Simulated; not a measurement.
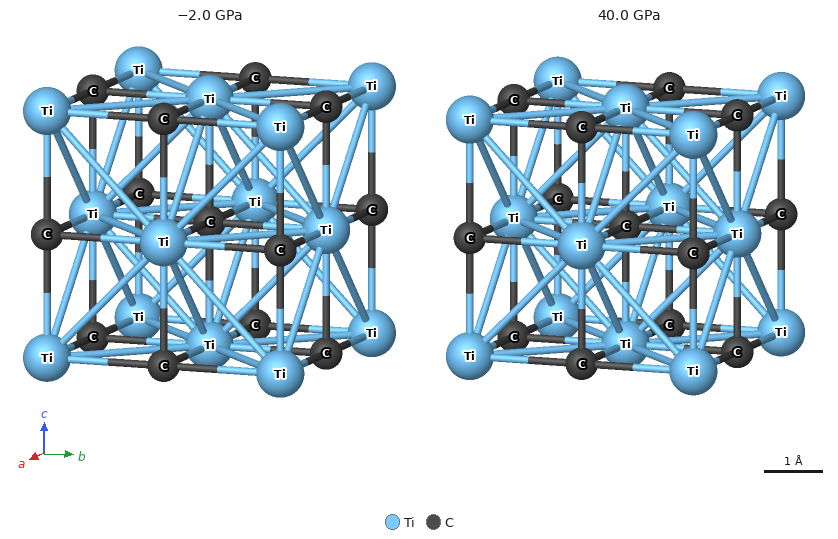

Solid TiC (set up in Fm-3m), relaxed (cell and atoms) at several target pressures. The picture shows the first and the last member. The picture is a ball-and-stick view of the conventional cell (4 times the calculation's cell), seen slightly off an axis. Lengths and directions refer to the drawn axes.

Computed with an electronic-structure code: DFT r2SCAN, scalar-relativistic, plane waves, PAW. (plane-wave cutoff 500 eV; k-point mesh 16 × 16 × 16; occupations gaussian; smearing width 0.1 eV; no spin polarisation; cell and atoms relaxed; force threshold 0.008 eV/Å)

```csv
pressure (GPa),volume (Å³/atom),a (Å)
−2.0,10.211,4.339
0.0,10.133,4.328
2.0,?,?
5.0,9.947,4.301
10.0,9.779,4.277
20.0,9.477,4.232
40.0,8.983,4.157
```

> Fill in the missing row.

Murnaghan's form V = V₀(1 + B′P/B₀)^(−1/B′), with V₀ = 10.133 Å³ from the row at zero pressure, fits the other rows with B₀ = 263 GPa and B′ = 3.75 (largest miss 0.002 Å³). At 2.0 GPa it gives 10.133 × (1 + 3.75 × 2.0/263)^(−1/3.75) = 10.057 Å³ per atom. The calculation gives 10.056 Å³/atom (a = 4.317 Å). The estimate is 0.001 Å³/atom too high. From the first member to the last: Ti–Ti 3.068 → 2.940 Å, C–Ti 2.169 → 2.079 Å.

The whole series:

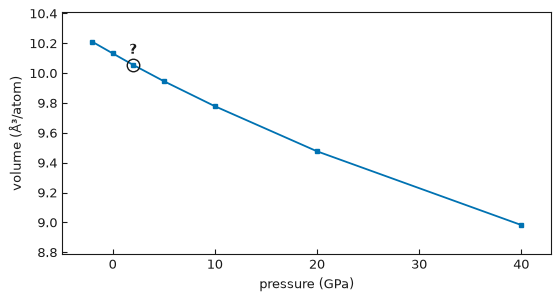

Whether another phase lies lower wasn't checked.

Cost: 7 of the runs behind this (inputs of 2 atoms) needed 18 to 46 s of wall time each (median 29 s), on one thread of AMD EPYC 7R43 (Zen 3) or Intel Xeon at 2.5 GHz (Skylake/Cascade Lake). For example: r2SCAN cell relaxation, 26 s. The hosts were shared, so the times are rough. The program was a development build.
